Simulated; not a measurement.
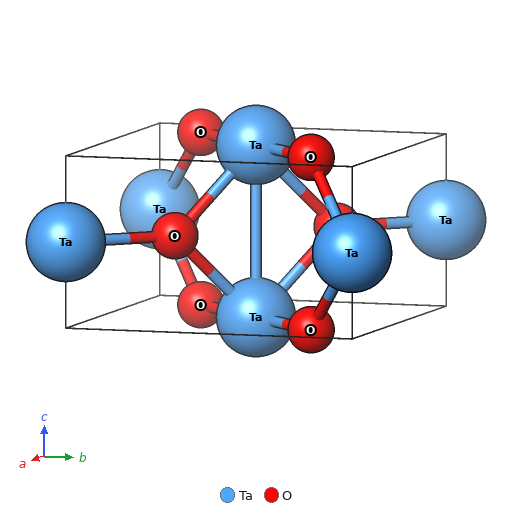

System: TaO₂, space group P4_2/mnm (No. 136). The picture shows the conventional cell.

Structure:
```yaml
crystal:
  lattice:
    - [4.95094, 0.00000, 0.00000]
    - [0.00000, 4.95094, 0.00000]
    - [0.00000, 0.00000, 2.85082]
  atoms:
    - { symbol: Ta, position: [0.00000, 0.00000, 0.50000] }
    - { symbol: Ta, position: [0.50000, 0.50000, 0.00000] }
    - { symbol: O, position: [0.71344, 0.28656, 0.50000] }
    - { symbol: O, position: [0.28656, 0.71344, 0.50000] }
    - { symbol: O, position: [0.21344, 0.21344, 0.00000] }
    - { symbol: O, position: [0.78656, 0.78656, 0.00000] }
```

Calculation: third-order Birch-Murnaghan fit to density functional energies at scaled volumes of the given relaxed cell, shape and atoms relaxed at each volume (as far as symmetry leaves them free); energies count from the fitted minimum; plane waves with PAW datasets, Γ-centred k mesh. Level: PBEsol, no spin polarisation.

wave cutoff 420 eV; k mesh 8×8×12; occupations Gaussian; smearing width 0.1 eV.

Describe the result: the energy above the minimum and pressure against volume. The volume takes the values 10.249, 10.598, 10.948, 11.297, 11.646, 11.996, 12.345, 12.811 Å³/atom.

A third-order Birch–Murnaghan fit gives V0 = 11.65 Å³/atom, B0 = 271 GPa and B′ = 4.5. The energy above the minimum is 179.4 meV/atom at volume 10.249 Å³/atom and 82.7 meV/atom at 12.811 Å³/atom; the lowest computed point is at volume 11.646 Å³/atom (−0.1 meV/atom). The pressure falls from 46.17 GPa at volume 10.249 Å³/atom to −20.78 GPa at 12.811 Å³/atom, and changes sign near 11.65 Å³/atom. The solid is metallic at every point.

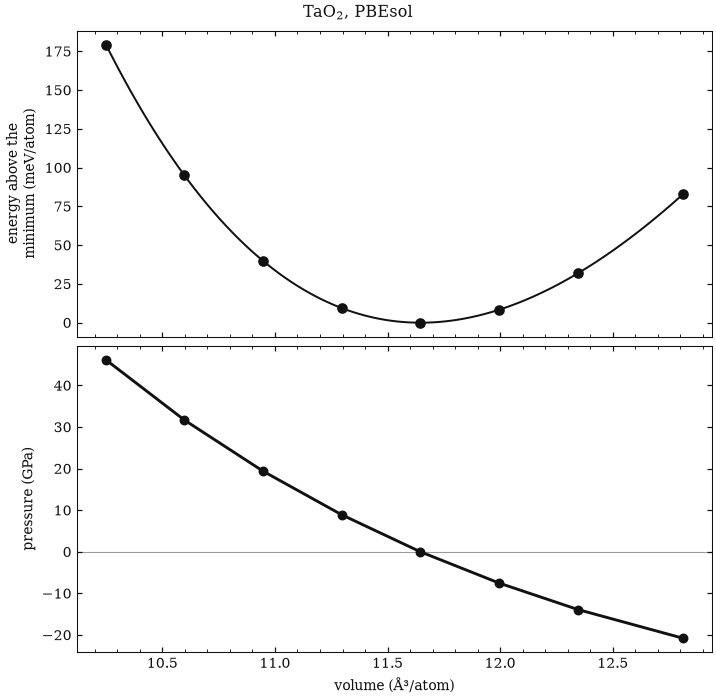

Wall times with 6 atoms in the input, where recorded: PBEsol fixed-volume relaxation (7 runs), 45 to 63 s each; PBEsol cell relaxation, 92 s. They ran on one thread of Intel Xeon Platinum 8488C (Sapphire Rapids). Launch command: `dft run input.yaml --threads 1 --pin off --max-ram 2560MiB --backend cpu --events-out ev --progress --plain --runs-dir out`. This isn't a like-for-like benchmark. The hosts were shared with other jobs. The program was a development build.
